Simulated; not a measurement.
# Geometry relaxation of Ge (part 1 of 4)

- system: Ge (12 atoms in the cell)
- method: DFT PBEsol, scalar-relativistic, plane waves, PAW

The structure derives from an entry of the Crystallography Open Database. The run did not end well. It belongs to a series of runs on one base structure; here: wire along [1 1 1], 12 atoms a period.

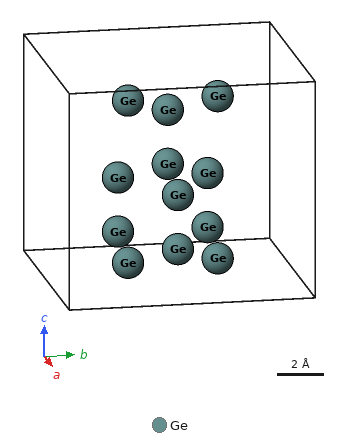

The starting structure (spheres-only view of the cell of the calculation, with the vacuum cut short, seen slightly off an axis). An atom can appear more than once, as a periodic image.

### What the run reported

```csv
quantity,value
outcome,stopped at the time limit
hardware,"4 threads of Intel Xeon @ 2.50GHz (Skylake/Cascade Lake), 32 GiB of memory available, shared host"
wall time,40 min (CPU time 2.5 h)
peak memory,4 GiB
```

The run was cut off by its time limit, so the output is incomplete. The program warns: starting moments were lost or changed.

### Input file
```yaml
crystal:
  lattice:
    - [12.5, 0.0, 0.0]
    - [0.0, 13.3, 0.0]
    - [0.0, 0.0, 9.8307128693]
  atoms:
    - { symbol: Ge, position: [0.6390272747, 0.5, 0.1666666667], spin: 0.3 }
    - { symbol: Ge, position: [0.4536575751, 0.5, 0.75], spin: 0.3 }
    - { symbol: Ge, position: [0.4536575751, 0.5, 0.5], spin: 0.3 }
    - { symbol: Ge, position: [0.6390272747, 0.5, 0.4166666667], spin: 0.3 }
    - { symbol: Ge, position: [0.3609727253, 0.3491213638, 0.1666666667], spin: 0.3 }
    - { symbol: Ge, position: [0.5463424249, 0.6508786362, 0.8333333333], spin: 0.3 }
    - { symbol: Ge, position: [0.5463424249, 0.3491213638, 0.0833333333], spin: 0.3 }
    - { symbol: Ge, position: [0.3609727253, 0.6508786362, 0.4166666667], spin: 0.3 }
    - { symbol: Ge, position: [0.3609727253, 0.6508786362, 0.1666666667], spin: 0.3 }
    - { symbol: Ge, position: [0.5463424249, 0.3491213638, 0.8333333333], spin: 0.3 }
    - { symbol: Ge, position: [0.5463424249, 0.6508786362, 0.0833333333], spin: 0.3 }
    - { symbol: Ge, position: [0.3609727253, 0.3491213638, 0.4166666667], spin: 0.3 }
basis:
  ecutwfc: 420
kpoints:
  mp_grid: { grid: [1, 1, 6] }
hamiltonian:
  xc: pbesol
scf:
  occupations: { method: gaussian, width: 0.05 }
output:
  forces: true
  stress: true
  eigenvalues: true
  populations: true
  write_density: true
  write_potential: true
  elf: true
  volumetric_format: npy
magnetization:
  spin_polarized: true
relax:
  adjacent_minimum: "off"
  f_tol: 0.02
  max_steps: 45
  cell: { fix: [a, b, alpha, beta, gamma], stress_tol: 0.03 }
```

Launch command:
```bash
dft run input.yaml --threads 4 --pin off --max-ram 11264MiB --backend cpu --events-out ev --progress --plain --runs-dir out
```

### The program's output
```
Engine: dft, x86_64-unknown-linux-gnu
Pseudopotentials: kind: paw
Pseudopotential: Ge, paw, valence charge 14, recommended cutoff 420 eV (normal), Ge.paw
Functional definition: PBEsol
  exchange = pbesol_x
  correlation = pbesol_c
Crystal: 12 atoms, lattice volume = 1634.356 Å³
Basis set: ecut = 420 eV, 31969 PW (Γ), exchange–correlation on 180×180×144 points (8 copies of the dense FFT grid, shifted against one another)
Bands: 103, of which v1, the nominal top of the filled ones, is band 84 counted from 1 (83 counted from 0)
Symmetry: 2 space group operations
Space group: Pm (ITA 6), of the structure as read, at distance tolerance 1.2e-4 Å
Magnetic group: BNS 6.18 (UNI 25), of the structure as read, at distance tolerance 1.2e-4 Å
k-points: 4 of 6 (time reversal used)
Non-local potential: Ge, projectors of the file, l = 0: 2, l = 1: 2, l = 2: 3, l = 3: 1
PAW form: soft (Blöchl's): semilocal exchange-correlation on the pseudo side does not see the compensation charge
PAW frozen core: Ge, regenerated for the run's functional, and the local potential with it (the file was generated under x = pbe(κ = 0.804, μ = 0.2195149727645171), c = pbe(β = 0.06672455060314922))
PAW one-centre angular grid: Ge, 590 points (default); XC on 64 Gauss nodes
Initial density: superposition of atomic densities (neutral atoms: chi_scale 0, normalization atom)
Starting moments: Σ|m| = 3.6 μB on 12 of 12 sites
Initial wavefunctions: pseudopotential atomic-orbital guess
Functional: x = pbesol(κ = 0.804, μ = 0.12345679012345678), c = pbesol(β = 0.046)
SCF iter   1: F=—  HF=-51029.268537 eV  |F-HF|=—  |Δ(HF+E_count)|=         —  Δρ=1.35e-2 (↑1.31e-2 ↓1.35e-2)  dr2=5.41e0  dr2_m=2.09e0  M=0.523 μB ∫|m|=0.533 μB  β_m=0.30  ethr=3.10e-3  ⟨swp⟩=6.5  Hψ=3097  notcnv=0  defer=14
preconditioner: auto → LDOS  [metal: Δε(μ)=0.019 eV  Ē_g=7.339 eV  σ=0.050 eV  W_gap=0.20  n_scr=168 (ndim 8)  ℏωp=6.4 eV  f_vac=0.700  D(μ)=11.08/eV (n_scr^D=34)]
spin=Collinear: LDOS preconditioning applied to the charge; magnetization (m = ρ↑ − ρ↓) channel mixes plain (no charge-response kernel on spin).
SCF iter   2: F=—  HF=-51028.514638 eV  |F-HF|=—  |Δ(HF+E_count)|=   7.54e-1  Δρ=9.47e-3 (↑9.06e-3 ↓9.47e-3)  dr2=2.48e0  dr2_m=1.03e0  M=0.658 μB ∫|m|=0.665 μB  β_m=0.30  ethr=3.10e-3  ⟨swp⟩=2.0  Hψ=1008  notcnv=0  defer=88
SCF iter   3: F=—  HF=-51027.941002 eV  |F-HF|=—  |Δ(HF+E_count)|=   5.74e-1  Δρ=6.35e-3 (↑5.64e-3 ↓6.35e-3)  dr2=2.67e-1  dr2_m=5.08e-1  M=0.876 μB ∫|m|=0.878 μB  β_m=0.30  ethr=1.48e-3  ⟨swp⟩=3.0  Hψ=1007  notcnv=0  defer=88
SCF iter   4: F=—  HF=-51027.972062 eV  |F-HF|=—  |Δ(HF+E_count)|=   3.11e-2  Δρ=4.16e-3 (↑4.15e-3 ↓4.16e-3)  dr2=1.08e-1  dr2_m=2.53e-1  M=0.921 μB ∫|m|=0.925 μB  β_m=0.30  ethr=1.59e-4  ⟨swp⟩=2.0  Hψ=976  notcnv=0  defer=88
SCF iter   5: F=—  HF=-51027.978980 eV  |F-HF|=—  |Δ(HF+E_count)|=   6.92e-3  Δρ=2.97e-3 (↑2.97e-3 ↓2.91e-3)  dr2=3.15e-2  dr2_m=1.26e-1  M=0.979 μB ∫|m|=0.985 μB  β_m=0.30  ethr=6.45e-5  ⟨swp⟩=2.0  Hψ=957  notcnv=0  defer=88
SCF iter   6: F=—  HF=-51027.989420 eV  |F-HF|=—  |Δ(HF+E_count)|=   1.04e-2  Δρ=2.07e-3 (↑2.07e-3 ↓2.06e-3)  dr2=4.29e-3  dr2_m=6.32e-2  M=1.002 μB ∫|m|=1.013 μB  β_m=0.30  ethr=1.88e-5  ⟨swp⟩=2.0  Hψ=926  notcnv=0  defer=88
SCF iter   7: F=—  HF=-51027.995015 eV  |F-HF|=—  |Δ(HF+E_count)|=   5.60e-3  Δρ=1.49e-3 (↑1.49e-3 ↓1.43e-3)  dr2=1.21e-3  dr2_m=3.19e-2  M=1.030 μB ∫|m|=1.045 μB  β_m=0.30  ethr=2.55e-6  ⟨swp⟩=2.2  Hψ=1201  notcnv=0  defer=87
SCF iter   8: F=—  HF=-51027.998892 eV  |F-HF|=—  |Δ(HF+E_count)|=   3.88e-3  Δρ=1.05e-3 (↑1.05e-3 ↓1.03e-3)  dr2=1.92e-4  dr2_m=1.62e-2  M=1.054 μB ∫|m|=1.073 μB  β_m=1.00  ethr=7.20e-7  ⟨swp⟩=2.0  Hψ=932  notcnv=0  defer=87
SCF iter   9: F=—  HF=-51028.000458 eV  |F-HF|=—  |Δ(HF+E_count)|=   1.57e-3  Δρ=1.66e-4 (↑1.57e-4 ↓1.66e-4)  dr2=4.81e-4  dr2_m=3.61e-4  M=1.132 μB ∫|m|=1.164 μB  β_m=0.30  ethr=1.14e-7  ⟨swp⟩=3.1  Hψ=1653  notcnv=0  defer=86
SCF iter  10: F=—  HF=-51028.003204 eV  |F-HF|=—  |Δ(HF+E_count)|=   2.75e-3  Δρ=1.52e-4 (↑1.38e-4 ↓1.52e-4)  dr2=5.86e-4  dr2_m=2.78e-4  M=1.149 μB ∫|m|=1.183 μB  β_m=0.30  ethr=1.14e-7  ⟨swp⟩=2.0  Hψ=958  notcnv=0  defer=86
Mixer restart at iter 10: flushing history
spin-set hold released at iteration 10 (site moments contracting): the magnetisation degrees of freedom join the quasi-Newton model from the next iteration; the mixer history was flushed
SCF iter  11: F=—  HF=-51028.004657 eV  |F-HF|=—  |Δ(HF+E_count)|=   1.45e-3  Δρ=1.31e-4 (↑1.17e-4 ↓1.31e-4)  dr2=4.28e-4  dr2_m=2.08e-4  M=1.164 μB ∫|m|=1.200 μB  β_m=0.65  ethr=1.14e-7  ⟨swp⟩=2.0  Hψ=1163  notcnv=0  defer=86
SCF iter  12: F=—  HF=-51028.006631 eV  |F-HF|=—  |Δ(HF+E_count)|=   1.97e-3  Δρ=6.54e-5 (↑5.18e-5 ↓6.54e-5)  dr2=8.17e-5  dr2_m=4.71e-5  M=1.227 μB ∫|m|=1.267 μB  β_m=0.82  ethr=1.14e-7  ⟨swp⟩=2.8  Hψ=1432  notcnv=0  defer=86
SCF iter  13: F=—  HF=-51028.007005 eV  |F-HF|=—  |Δ(HF+E_count)|=   3.74e-4  Δρ=3.55e-5 (↑3.32e-5 ↓3.55e-5)  dr2=2.27e-5  dr2_m=1.44e-5  M=1.267 μB ∫|m|=1.310 μB  β_m=0.86  ethr=4.86e-8  ⟨swp⟩=2.0  Hψ=1445  notcnv=0  defer=86
SCF iter  14: F=—  HF=-51028.007080 eV  |F-HF|=—  |Δ(HF+E_count)|=   7.45e-5  Δρ=2.34e-5 (↑2.21e-5 ↓2.34e-5)  dr2=3.52e-5  dr2_m=5.77e-6  M=1.294 μB ∫|m|=1.338 μB  β_m=0.93  ethr=1.35e-8  ⟨swp⟩=2.5  Hψ=1419  notcnv=0  defer=86
SCF iter  15: F=—  HF=-51028.007098 eV  |F-HF|=—  |Δ(HF+E_count)|=   1.86e-5  Δρ=1.78e-5 (↑1.64e-5 ↓1.78e-5)  dr2=2.60e-5  dr2_m=3.16e-6  M=1.305 μB ∫|m|=1.350 μB  β_m=0.97  ethr=1.35e-8  ⟨swp⟩=2.0  Hψ=1400  notcnv=0  defer=86
SCF iter  16: F=—  HF=-51028.007115 eV  |F-HF|=—  |Δ(HF+E_count)|=   1.69e-5  Δρ=1.36e-5 (↑1.36e-5 ↓1.21e-5)  dr2=1.62e-5  dr2_m=7.26e-7  M=1.318 μB ∫|m|=1.363 μB  β_m=0.74  ethr=1.35e-8  ⟨swp⟩=2.2  Hψ=1374  notcnv=0  defer=86
SCF iter  17: F=—  HF=-51028.007117 eV  |F-HF|=—  |Δ(HF+E_count)|=   2.09e-6  Δρ=3.42e-6 (↑3.42e-6 ↓3.02e-6)  dr2=6.18e-7  dr2_m=1.01e-7  M=1.330 μB ∫|m|=1.376 μB  β_m=0.87  ethr=9.66e-9  ⟨swp⟩=2.5  Hψ=1461  notcnv=0  defer=86
SCF iter  18: F=—  HF=-51028.007118 eV  |F-HF|=—  |Δ(HF+E_count)|=   5.06e-7  Δρ=1.98e-6 (↑1.56e-6 ↓1.98e-6)  dr2=1.53e-7  dr2_m=3.39e-8  M=1.331 μB ∫|m|=1.377 μB  β_m=0.85  ethr=3.68e-10  ⟨swp⟩=2.0  Hψ=1413  notcnv=0  defer=86
SCF iter  19: F=—  HF=-51028.007118 eV  |F-HF|=—  |Δ(HF+E_count)|=   1.46e-7  Δρ=1.19e-6 (↑1.09e-6 ↓1.19e-6)  dr2=1.60e-8  dr2_m=1.77e-8  M=1.331 μB ∫|m|=1.378 μB  β_m=0.92  ethr=5.95e-11  ⟨swp⟩=19.0  Hψ=5983  notcnv=0
SCF iter  20: F=—  HF=-51028.007118 eV  |F-HF|=—  |Δ(HF+E_count)|=   1.09e-7  Δρ=9.06e-7 (↑8.22e-7 ↓9.06e-7)  dr2=7.45e-9  dr2_m=9.97e-9  M=1.331 μB ∫|m|=1.378 μB  β_m=0.96  ethr=9.51e-12  ⟨swp⟩=9.0  Hψ=4772  notcnv=0
SCF iter  21: F=—  HF=-51028.007118 eV  |F-HF|=—  |Δ(HF+E_count)|=   5.37e-8  Δρ=6.93e-7 (↑6.31e-7 ↓6.93e-7)  dr2=4.76e-9  dr2_m=5.90e-9  M=1.331 μB ∫|m|=1.378 μB  β_m=0.98  ethr=4.43e-12  ⟨swp⟩=8.5  Hψ=4675  notcnv=0
SCF iter  22: F=—  HF=-51028.007118 eV  |F-HF|=—  |Δ(HF+E_count)|=   5.67e-8  Δρ=4.01e-7 (↑3.54e-7 ↓4.01e-7)  dr2=2.82e-9  dr2_m=1.83e-9  M=1.331 μB ∫|m|=1.378 μB  β_m=0.99  ethr=2.83e-12  ⟨swp⟩=9.0  Hψ=4721  notcnv=0
SCF iter  23: F=—  HF=-51028.007118 eV  |F-HF|=—  |Δ(HF+E_count)|=   2.11e-8  Δρ=2.13e-7 (↑1.89e-7 ↓2.13e-7)  dr2=1.64e-9  dr2_m=4.57e-10  M=1.331 μB ∫|m|=1.378 μB  β_m=0.99  ethr=1.68e-12  ⟨swp⟩=8.5  Hψ=4317  notcnv=0
SCF iter  24: F=-51028.007118 eV  HF=-51028.007118 eV  |F-HF|=2.18e-11  |Δ(HF+E_count)|=   4.29e-9  Δρ=1.17e-7 (↑9.97e-8 ↓1.17e-7)  dr2=4.98e-10  dr2_m=1.25e-10  M=1.331 μB ∫|m|=1.378 μB  ethr=1.00e-12  ⟨swp⟩=8.0  Hψ=4188  notcnv=0
SCF 1 converged in 24 iterations: F = -51028.007118 eV  dr2 = 4.98e-10
  greatest PAW one-centre occupation: 0.998 electrons in one spin orbital (limit 2), on the Ge atom at site 3 (counted from 0), in its partial waves of l = 2
relax step   1: F+E_penalty+E_count = -51028.00711808 eV  Δ(F+E_penalty+E_count) = +0.000e0 eV  max|allowed force component| = 9.186e-1 eV/Å  Δτ_max = 0.0000 Å  P = -0.336 GPa  Ω = 1634.356 Å³  fix = [a, b, alpha, beta, gamma]  reactions: a -0.307, b -0.329 GPa; beta -0.096 GPa/rad  (24 SCF iters, dr2 threshold 1.00e-7 eV, accepted)
Crystal: 12 atoms, lattice volume = 1615.863 Å³
Basis set: ecut = 420 eV, 31597 PW (Γ), exchange–correlation on 180×180×144 points (8 copies of the dense FFT grid, shifted against one another)
Initial density: handed on by an earlier stage of this run
Starting moments: Σ|m| = 3.6 μB on 12 of 12 sites; this step starts from the density that it was given
Initial wavefunctions: those handed on with the density
iter 1 solved again at ethr=2.47e-4 eV; its pass at ethr=3.10e-3 eV (dr2=4.15e-1 eV) is discarded
SCF iter   1: F=—  HF=-51028.232706 eV  |F-HF|=—  |Δ(HF+E_count)|=         —  Δρ=5.74e-3 (↑4.89e-3 ↓5.74e-3)  dr2=4.19e-1  dr2_m=3.64e-1  M=0.997 μB ∫|m|=1.119 μB  β_m=0.30  ethr=2.47e-4  ⟨swp⟩=3.4  Hψ=3814  notcnv=0
preconditioner: auto → LDOS  [metal: Δε(μ)=0.022 eV  Ē_g=7.168 eV  σ=0.050 eV  W_gap=0.23  n_scr=168 (ndim 8)  ℏωp=6.4 eV  f_vac=0.726  D(μ)=10.96/eV (n_scr^D=34)]
spin=Collinear: LDOS preconditioning applied to the charge; magnetization (m = ρ↑ − ρ↓) channel mixes plain (no charge-response kernel on spin).
SCF iter   2: F=—  HF=-51028.311039 eV  |F-HF|=—  |Δ(HF+E_count)|=   7.83e-2  Δρ=4.05e-3 (↑3.45e-3 ↓4.05e-3)  dr2=2.22e-1  dr2_m=1.81e-1  M=1.004 μB ∫|m|=1.123 μB  β_m=0.62  ethr=2.47e-4  ⟨swp⟩=2.2  Hψ=974  notcnv=0
SCF iter   3: F=—  HF=-51028.396988 eV  |F-HF|=—  |Δ(HF+E_count)|=   8.59e-2  Δρ=4.79e-4 (↑3.40e-4 ↓4.79e-4)  dr2=1.97e-2  dr2_m=7.46e-4  M=1.028 μB ∫|m|=1.156 μB  β_m=0.63  ethr=1.32e-4  ⟨swp⟩=2.9  Hψ=1172  notcnv=0
SCF iter   4: F=—  HF=-51028.396834 eV  |F-HF|=—  |Δ(HF+E_count)|=   1.55e-4  Δρ=2.49e-4 (↑1.49e-4 ↓2.49e-4)  dr2=4.65e-3  dr2_m=2.19e-4  M=1.037 μB ∫|m|=1.174 μB  β_m=0.74  ethr=1.17e-5  ⟨swp⟩=2.0  Hψ=974  notcnv=0
SCF iter   5: F=—  HF=-51028.397913 eV  |F-HF|=—  |Δ(HF+E_count)|=   1.08e-3  Δρ=9.51e-5 (↑9.51e-5 ↓9.47e-5)  dr2=1.85e-4  dr2_m=9.65e-5  M=1.046 μB ∫|m|=1.196 μB  β_m=0.70  ethr=2.77e-6  ⟨swp⟩=2.0  Hψ=1642  notcnv=0
SCF iter   6: F=—  HF=-51028.398366 eV  |F-HF|=—  |Δ(HF+E_count)|=   4.53e-4  Δρ=6.99e-5 (↑6.99e-5 ↓6.11e-5)  dr2=7.36e-5  dr2_m=5.73e-5  M=1.047 μB ∫|m|=1.205 μB  β_m=0.85  ethr=1.10e-7  ⟨swp⟩=2.0  Hψ=1566  notcnv=0
SCF iter   7: F=—  HF=-51028.398653 eV  |F-HF|=—  |Δ(HF+E_count)|=   2.87e-4  Δρ=5.71e-5 (↑5.71e-5 ↓4.17e-5)  dr2=5.89e-5  dr2_m=3.32e-5  M=1.047 μB ∫|m|=1.213 μB  β_m=0.93  ethr=4.38e-8  ⟨swp⟩=2.0  Hψ=1499  notcnv=0
SCF iter   8: F=—  HF=-51028.398948 eV  |F-HF|=—  |Δ(HF+E_count)|=   2.95e-4  Δρ=3.17e-5 (↑2.32e-5 ↓3.17e-5)  dr2=2.31e-5  dr2_m=9.25e-6  M=1.044 μB ∫|m|=1.228 μB  β_m=0.93  ethr=3.51e-8  ⟨swp⟩=3.0  Hψ=1618  notcnv=0
SCF iter   9: F=—  HF=-51028.399034 eV  |F-HF|=—  |Δ(HF+E_count)|=   8.60e-5  Δρ=1.57e-5 (↑1.53e-5 ↓1.57e-5)  dr2=6.98e-6  dr2_m=3.12e-6  M=1.040 μB ∫|m|=1.236 μB  β_m=0.97  ethr=1.38e-8  ⟨swp⟩=3.0  Hψ=1589  notcnv=0
SCF iter  10: F=—  HF=-51028.399058 eV  |F-HF|=—  |Δ(HF+E_count)|=   2.40e-5  Δρ=1.02e-5 (↑8.26e-6 ↓1.02e-5)  dr2=1.51e-6  dr2_m=1.11e-6  M=1.038 μB ∫|m|=1.240 μB  β_m=0.98  ethr=4.16e-9  ⟨swp⟩=2.2  Hψ=1501  notcnv=0
iter 11 did not close the SCF: its close was put off for a magnetic moment that had not settled (scf_convergence_deferred on its scf_iter line)
SCF iter  11: F=-51028.399070 eV  HF=-51028.399070 eV  |F-HF|=3.82e-7  |Δ(HF+E_count)|=   1.21e-5  Δρ=4.24e-6 (↑3.80e-6 ↓4.24e-6)  dr2=8.14e-7  dr2_m=1.48e-7  M=1.036 μB ∫|m|=1.243 μB  β_m=0.88  ethr=7.14e-10  ⟨swp⟩=14.8  Hψ=6925  notcnv=0
iter 12 did not close the SCF: its close was put off for a magnetic moment that had not settled (scf_convergence_deferred on its scf_iter line)
SCF iter  12: F=-51028.399072 eV  HF=-51028.399072 eV  |F-HF|=6.06e-8  |Δ(HF+E_count)|=   1.61e-6  Δρ=1.50e-6 (↑1.43e-6 ↓1.50e-6)  dr2=1.35e-7  dr2_m=1.62e-8  M=1.035 μB ∫|m|=1.245 μB  β_m=0.81  ethr=4.85e-10  ⟨swp⟩=7.5  Hψ=5582  notcnv=0
iter 13 did not close the SCF: its close was put off for a magnetic moment that had not settled (scf_convergence_deferred on its scf_iter line)
SCF iter  13: F=-51028.399072 eV  HF=-51028.399072 eV  |F-HF|=4.16e-9  |Δ(HF+E_count)|=   1.08e-7  Δρ=7.56e-7 (↑5.73e-7 ↓7.56e-7)  dr2=2.32e-8  dr2_m=4.55e-9  M=1.035 μB ∫|m|=1.245 μB  β_m=0.87  ethr=8.02e-11  ⟨swp⟩=6.0  Hψ=4751  notcnv=0
SCF iter  14: F=-51028.399072 eV  HF=-51028.399072 eV  |F-HF|=1.38e-9  |Δ(HF+E_count)|=   3.74e-8  Δρ=3.19e-7 (↑3.07e-7 ↓3.19e-7)  dr2=4.91e-9  dr2_m=9.29e-10  M=1.035 μB ∫|m|=1.245 μB  ethr=1.38e-11  ⟨swp⟩=6.0  Hψ=4637  notcnv=0
SCF 2 converged in 14 iterations: F = -51028.399072 eV  dr2 = 4.91e-9
[... from here on the iterations of each SCF are left out, up to the last one ...]
relax step   2: F+E_penalty+E_count = -51028.39907206 eV  Δ(F+E_penalty+E_count) = -3.920e-1 eV  max|allowed force component| = 3.225e-1 eV/Å  Δτ_max = 0.1952 Å  P = -0.108 GPa  Ω = 1615.863 Å³  energy of the carried Pulay correction = +4.370e-4 eV  fix = [a, b, alpha, beta, gamma]  reactions: a -0.072, b +0.019 GPa; beta -0.119 GPa/rad  (14 SCF iters, dr2 threshold 1.20e-6 eV, accepted)
[... from here on the SCF iterations and repeated set-up lines of each step are left out, up to the last step ...]
SCF 3 converged in 14 iterations: F = -51028.705470 eV  dr2 = 5.11e-9
```
